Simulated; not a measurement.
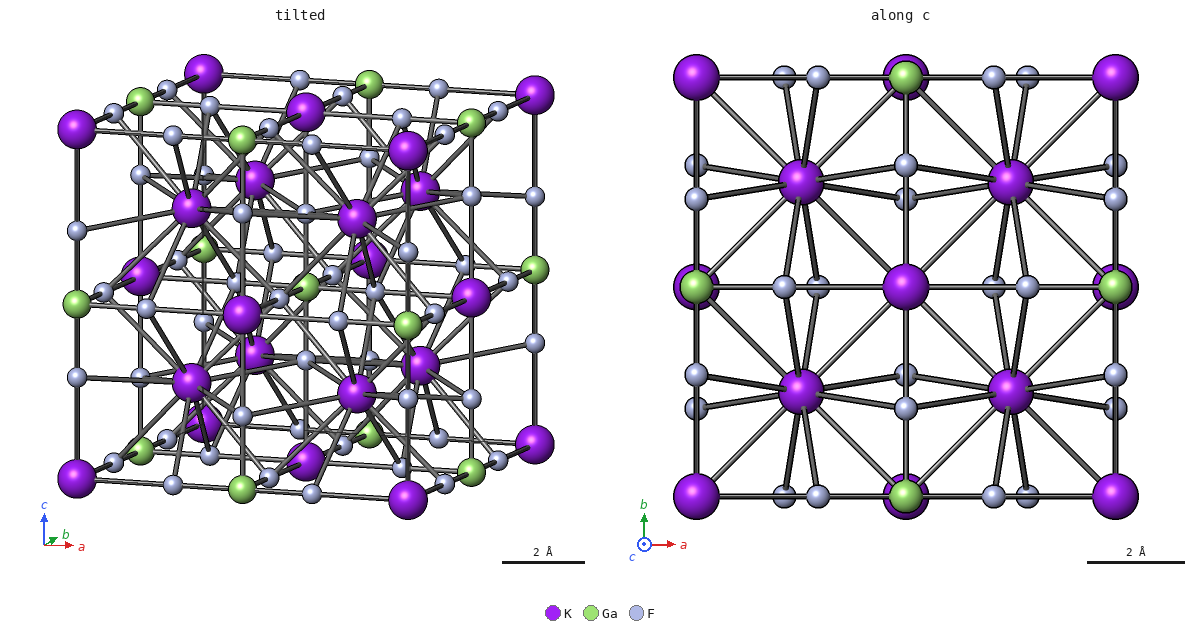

Structure drawing (ball-and-stick), viewed slightly off an axis and along the c axis. The frame is the conventional unit cell; atoms at its boundary are shown with their periodic copies. Cell: a = 8.65 Å, b = 8.65 Å, c = 8.65 Å, α = 90.00°, β = 90.00°, γ = 90.00°.

Where the cell comes from: a structure as deposited in the Crystallography Open Database, scaled to 99.5 % of the listed volume. No relaxation was applied. It was the input of a calculation with the program.

What is this?

Chemical formula K3GaF6. The lattice is face-centred cubic and the space group Fm-3m (No. 225). Cell content: 12 K, 4 Ga, 24 F, that is 4 formula units. Around each Ga lie six F in an octahedral arrangement at about 1.8 Å. The coordination shell of F holds five K and one Ga in a distorted octahedral arrangement (about 2.5 to 3.1 Å to K, 1.8 Å to Ga). K takes two kinds of site: 8c with twelve F at about 3.1 Å; 4a with six F in an octahedral arrangement at about 2.5 Å. With all bonds counted the structure is a three-dimensional framework. Leaving out the bonds to K, what remains is separate GaF6 groups.

Calculation details: DFT, PAW plane waves, PBE; 420 eV cutoff, k-points about 0.25 Å⁻¹ apart, Fermi-Dirac smearing of 0.1 eV, no spin polarisation.

Is the electronic structure metallic or gapped?

An insulator at this level, with a gap of 6.25 eV on the k-mesh.

What does a Bader analysis give?

K +0.87 to +0.90 e; Ga +2.15 e; F -0.80 e.

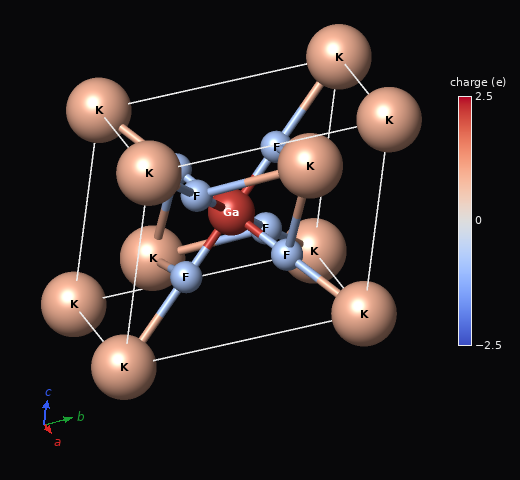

The atoms coloured by those charges. The run's cell of 10 atoms is drawn, so axes and origin can differ from the first picture.

Is this the optimised geometry for these settings?

No. The largest force is 2.26 eV/Å, on F. The pressure is 8.5 GPa, so the cell would expand.

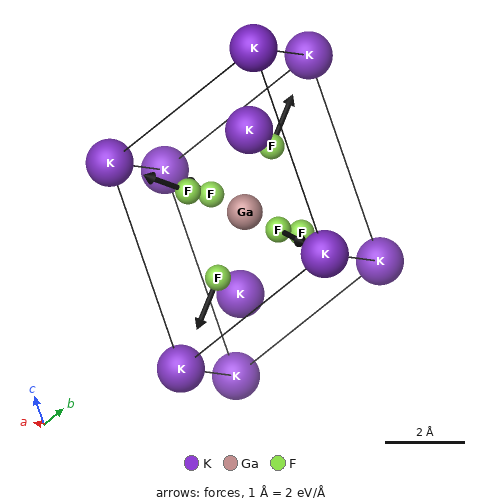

The forces as arrows. The run's cell of 10 atoms is drawn, so axes and origin can differ from the first picture.

Time and hardware: the run behind this (10 atoms in its input) took 81 s (wall time) on one thread (processor not recorded). The program was a development build.
